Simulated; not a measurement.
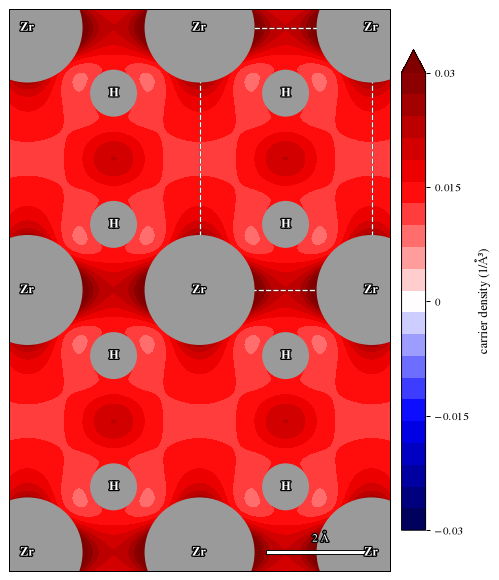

Figure. ZrH. Where the extra electron sits when 0.5 electron is added to the 4-atom cell of the calculation (uniform compensating background, atoms fixed); the change of density for each carrier, counted positive where the carrier is: a map on the (010) plane of the conventional cell, with grey discs over the atomic cores. Cores are masked to 1.0 Å (Zr) and 0.4 Å (H).

Space group P4_2/mmc.

The calculation used an electronic-structure code, DFT PBE, scalar-relativistic, plane waves, PAW.

Core electrons are frozen (PAW), so the fields are smoothed inside the atomic spheres.

**Where does the doped charge go?**

The added electron is spread through the whole cell, and no element is preferred much beyond its share of the volume; the electrons' screening of the uniform background evens it out.
- Over the whole cell, outside the cores, it is densest at the edge of the masked core of Zr.
- The counter-flow of charge adds up to under 0.1 e for each carrier.
- These are shares of the net change, screening included; the states that take the carrier can be more concentrated.
- This is very heavy doping, far beyond the dilute limit.

Two timed runs behind this (inputs of 4 atoms) took 50 s of wall time each, on one thread of Arm Neoverse N1. Launch command: `dft run input.yaml --threads 1 --pin off --max-ram 2560MiB --backend cpu --events-out ev --progress --plain --runs-dir out`. The hosts were shared, and the program was a development build.
